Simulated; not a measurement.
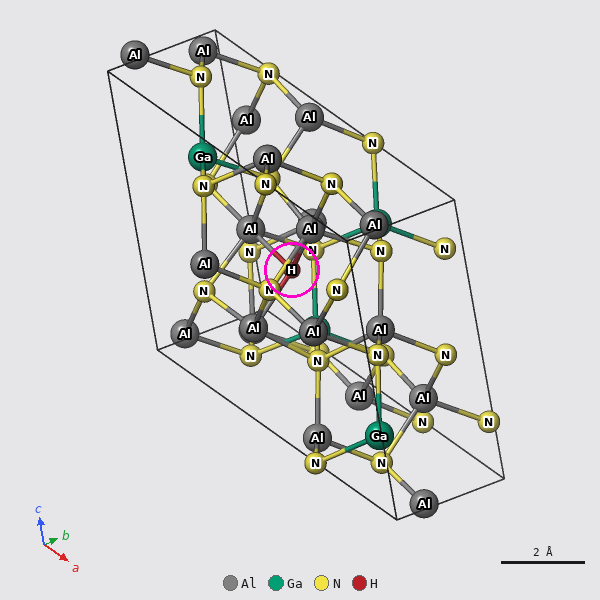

The crystal in a ball-and-stick representation, seen slightly off an axis. Lines trace the edges of the supercell. The host is Al$_{3}$GaN$_{4}$, in a cell of 32 sites, and the cell carries a charge of -1. A ring marks the defect's site.

Spot the defect.

An interstitial hydrogen atom. It is bonded to three Al in a trigonal pyramidal arrangement at about 1.8 Å.

The atoms were relaxed in the host's cell with DFT PBE, scalar-relativistic, plane waves, PAW.

The PBE relaxation behind this took 17 s of wall time on 4 threads of Intel Xeon Platinum 8375C (Ice Lake). Shared machine; development build.
